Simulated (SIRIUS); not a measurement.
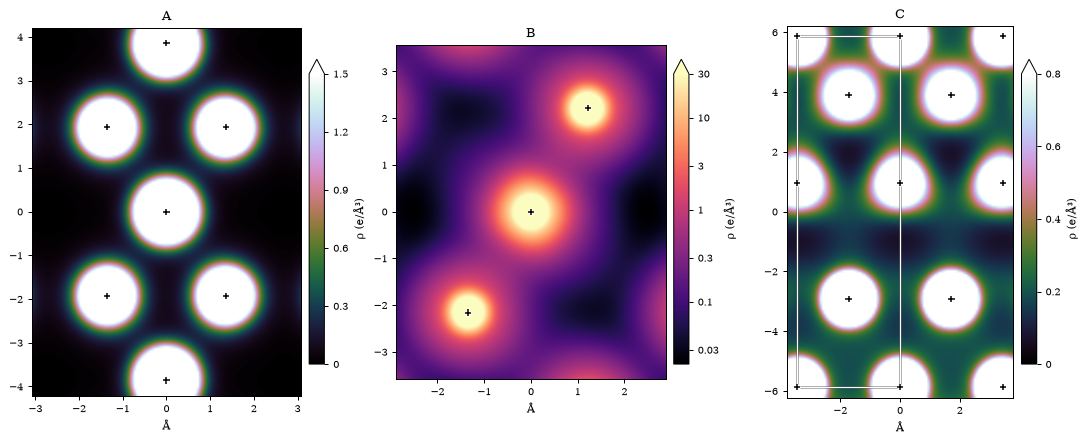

The electron density of 3 systems, each on a plane through atoms (crosses mark nuclei in the plane).

Level of theory: Kohn-Sham DFT of a periodic cell, PBEsol, all-electron FP-LAPW in SIRIUS 7.12.0.

System 1: TaAs, the (100) plane of the conventional cell. Space group I4₁md; a cell that goes back to a database of computed crystals (as listed there, or changed since), not necessarily the ambient phase.

System 2: PtSe₂, the (110) plane of the conventional cell. Space group P1; not relaxed (largest force 2.0 eV/Å).

```
Pt Se
1.0
     3.72400    0.00000    0.00000
    -1.86200    3.22508    0.00000
     0.00000    0.00000    5.06200
Pt Se
1 2
Direct
  0.01133 0.02263 0.00660
  0.65034 0.33134 0.74000
  0.33238 0.65513 0.24631
```

System 3: CaF₂, the (011) plane of the conventional cell. Space group Fm-3m.

```yaml
crystal:
  lattice:
    - [5.46200, 0.00000, 0.00000]
    - [0.00000, 5.46200, 0.00000]
    - [0.00000, 0.00000, 5.46200]
  atoms:
    - { symbol: Ca, position: [0.00000, 0.00000, 0.00000] }
    - { symbol: Ca, position: [0.50000, 0.50000, 0.00000] }
    - { symbol: Ca, position: [0.50000, 0.00000, 0.50000] }
    - { symbol: Ca, position: [0.00000, 0.50000, 0.50000] }
    - { symbol: F, position: [0.75000, 0.25000, 0.25000] }
    - { symbol: F, position: [0.25000, 0.75000, 0.25000] }
    - { symbol: F, position: [0.25000, 0.25000, 0.75000] }
    - { symbol: F, position: [0.75000, 0.75000, 0.75000] }
    - { symbol: F, position: [0.25000, 0.25000, 0.25000] }
    - { symbol: F, position: [0.75000, 0.75000, 0.25000] }
    - { symbol: F, position: [0.75000, 0.25000, 0.75000] }
    - { symbol: F, position: [0.25000, 0.75000, 0.75000] }
```

**Which map belongs to which system?**

Panel A is system 3, CaF₂: the plane holds Ca and F. Ca–F (2.37 Å): ρ at the midpoint is about 0.22 e/Å³. Panel B is system 2, PtSe₂: the plane holds Pt and Se. Pt–Se (2.53 Å): ρ is about 0.56 e/Å³ halfway. Panel C is system 1, TaAs: the plane holds Ta and As. Ta–As (2.61 Å): the density is about 0.42 e/Å³ at the midpoint.

Run times: 3 timed runs behind this (PBEsol single point; inputs of 3 to 4 atoms) took 64 s to 7.1 min of wall time each, on 1 to 2 threads of AMD EPYC 9R45 (Zen 5). The hosts were shared with other jobs.
